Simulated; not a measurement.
Si$_{2}$W: several calculations on one system

Part 1: Vibrations

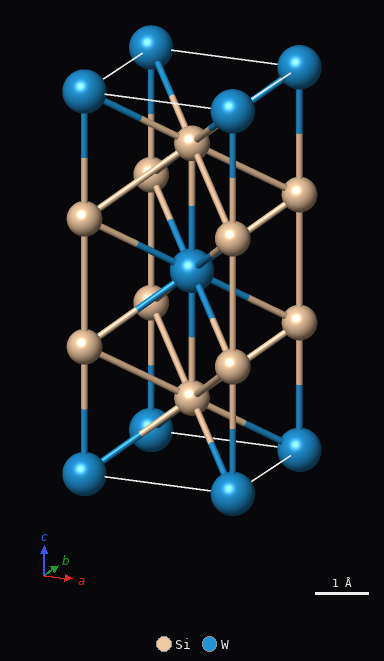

Phonons of a crystal of Si2W relaxed at 35 GPa, at the zone centre. Style: ball-and-stick. Shown: the conventional cell (2 times the calculation's cell), from a free direction. Lengths and directions refer to the drawn axes.

All numbers below come from an electronic-structure code, DFT PBEsol, scalar-relativistic, plane waves, PAW. (plane-wave cutoff 420 eV; k-point mesh 20 × 20 × 20; occupations fermi dirac; smearing width 0.15 eV; target pressure 35 GPa; no spin polarisation)

The frequencies depend somewhat on the k-mesh and the smearing.

Question: Which optical modes does it have, at what frequencies, and is it stable there?

Answer: The calculation's cell holds 3 atoms, so there are 6 optical modes, in 4 levels. The optical modes span E_u + A₂u + E_g + A₁g. No level is unstable.

| level | symmetry | frequency (cm⁻¹) | activity |
| --- | --- | --- | --- |
| 1 | E_u | 327 | infrared-active |
| 2 | A₂u | 380 | infrared-active |
| 3 | E_g | 421 | Raman-active |
| 4 | A₁g | 518 | Raman-active |

In this calculation the crystal has no gap, so free carriers would screen its infrared response.

The displacement patterns (one member of each degenerate set):

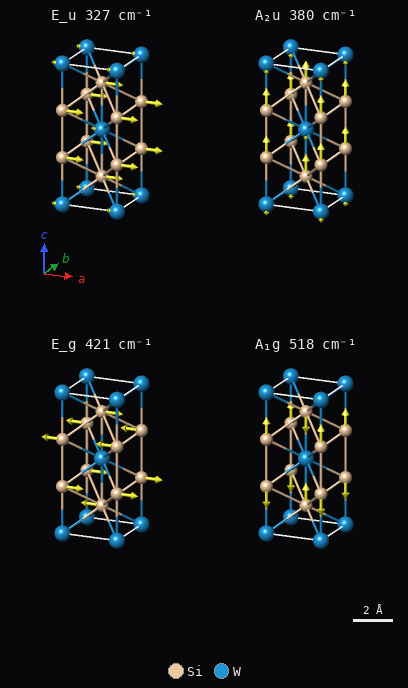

Part 2: One mode

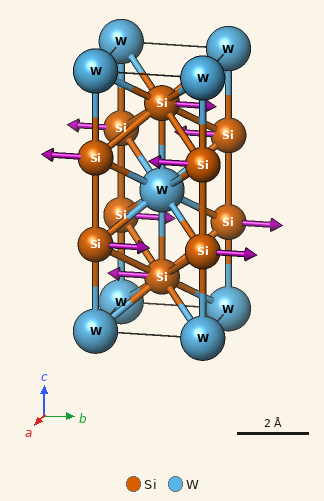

One vibrational mode of solid Si2W relaxed at 18 GPa at the zone centre. The purple arrows are the displacements of the atoms (eigenvector over the root of the mass), of arbitrary overall length and sign. A ball-and-stick model of the conventional cell (2 times the calculation's cell), seen slightly off an axis. Lengths and directions refer to the drawn axes.

These are results of an electronic-structure code, DFT PBEsol, scalar-relativistic, plane waves, PAW, not measurements. (plane-wave cutoff 420 eV; k-point mesh 18 × 18 × 18; occupations fermi dirac; smearing width 0.15 eV; target pressure 18 GPa; no spin polarisation)

The frequencies depend somewhat on the k-mesh and the smearing.

**What mode is this, and where does it lie in the spectrum?**

This is the E_g mode (doubly degenerate; one member of the set is drawn) at 386 cm⁻¹, optical level 3 of 4, counted from below, Raman-active by symmetry. The W atoms stay at rest; atoms of one kind move against one another, with no net shift of their sublattice.

Part 3: One mode

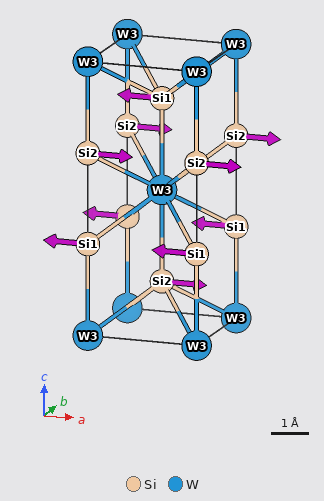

One vibrational mode of solid Si₂W relaxed at 7 GPa at the zone centre. Displacements are drawn as purple arrows; their common scale and sign are arbitrary. A ball-and-stick model of the conventional cell (2 times the calculation's cell), seen slightly off an axis. Lengths and directions refer to the drawn axes.

These are results of DFT PBEsol, scalar-relativistic, plane waves, PAW, not measurements. (plane-wave cutoff 420 eV; k-point mesh 18 × 18 × 18; occupations fermi dirac; smearing width 0.15 eV; target pressure 7 GPa; no spin polarisation)

The frequencies depend somewhat on the k-mesh and the smearing.

> What mode is this, and where does it lie in the spectrum?

This is the E_g mode (doubly degenerate; one member of the set is drawn) at 359 cm⁻¹, optical level 3 of 4, counted from below, Raman-active by symmetry. The W atoms stay at rest; atoms of one kind move against one another, with no net shift of their sublattice.

Time and hardware: 3 timed runs behind this (PBEsol phonon) took 2.2 to 3.1 min of wall time each, on one thread of Intel Xeon 6975P-C (Granite Rapids). Launch command: `dft run input.yaml --threads 1 --pin off --max-ram 3072MiB --backend cpu --events-out ev --progress --plain --runs-dir out`. The hosts were shared, and the program was a development build.
